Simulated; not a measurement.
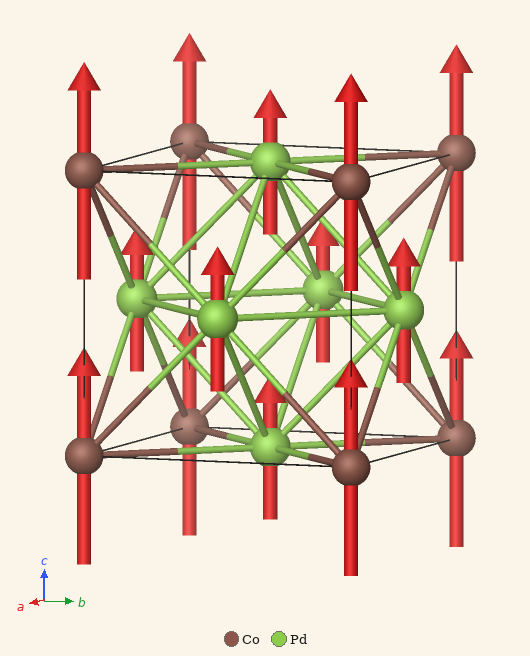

Drawn in the ball-and-stick manner and seen slightly off an axis. The lines enclose the simulation cell; boundary atoms appear with their images. Arrows are the site magnetic moments above 0.25 μB; longer means larger, and red and blue are up and down (without spin-orbit coupling the axis itself is arbitrary).

This is the state reached for CoPd3. Electronic-structure method: DFT PBE, scalar-relativistic, plane waves, PAW. Parameters: E_cut = 420 eV, a 12×12×12 k-point mesh, Gaussian smearing of 0.1 eV, collinear spins.

Read the magnetic state from the picture.

Answer. Ferromagnetic (within this cell). Site moments: 1 Co +2.1 μB and 3 Pd +0.4 μB. The net spin moment of the whole cell is 3.1 μB.

It derives from a structure listed in the Materials Project. It was relaxed with DFT PBE, scalar-relativistic, plane waves, PAW.

Time and hardware: the PBE cell relaxation behind this (4 atoms in its input) took 4.4 min of wall time on one thread of Arm Neoverse N1, with a peak memory of 0.57 GiB. The host was shared, and the program was a development build.
